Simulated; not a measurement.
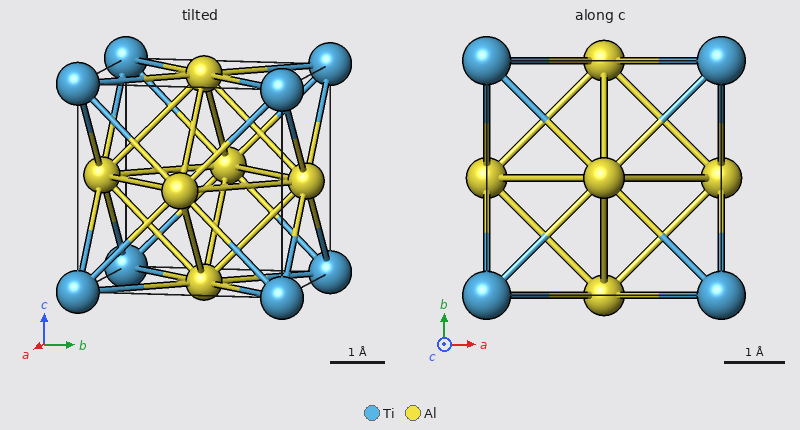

The image is a ball-and-stick drawing of a crystal, viewed slightly off an axis and along the c axis. The conventional unit cell is outlined; an atom on or near a face, edge or corner is repeated at each equivalent position. Cell: a = 3.96 Å, b = 3.96 Å, c = 3.96 Å, α = 90.00°, β = 90.00°, γ = 90.00°.

Provenance: a structure listed in the Materials Project. Earlier steps of the study may have refined or changed the cell and positions. It went into a calculation with the program.

> Explain the picture.

The solid is TiAl3. The lattice is primitive cubic and the space group Pm-3m (No. 221). The arrangement is known as Cu₃Au (L1₂) type. Cell content 1 Ti, 3 Al; Z = 1. Ti bonds to twelve Al in a cuboctahedral arrangement at about 2.8 Å. Al sits among eight Al and four Ti in a cuboctahedral arrangement (about 2.8 Å to Al, 2.8 Å to Ti). The bonds build a three-dimensional framework.

Level of theory and settings: unnamed code, DFT r2SCAN, scalar-relativistic, plane waves, PAW, a 500 eV plane-wave basis, a 10×10×10 grid in reciprocal space, Gaussian smearing of 0.1 eV, no spin polarisation.

> Classify it as metallic or gapped, with the value.

A metal: bands cross the Fermi level.

> What does a Bader analysis give?

Ti +0.87 e; Al -0.29 e.

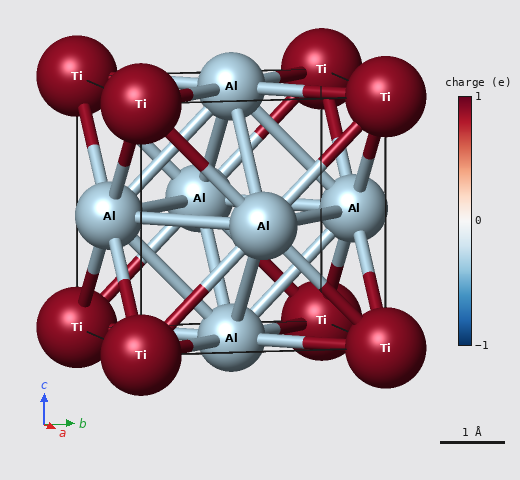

The atoms coloured by those charges. The run's cell of 4 atoms is drawn.

> Is this an equilibrium geometry for the method given?

Yes. All forces vanish to within 0.01 eV/Å. The pressure is 0.0 GPa, close to zero.

Time and hardware: the r2SCAN single point behind this (4 atoms in its input) took 23 s (wall time) on one thread of Intel Xeon 6975P-C (Granite Rapids), with a peak memory of 0.54 GiB. Command: `dft run input.yaml --threads 1 --pin off --max-ram 2560MiB --backend cpu --events-out ev --progress --plain --runs-dir out`. The host was shared, and the program was a development build.
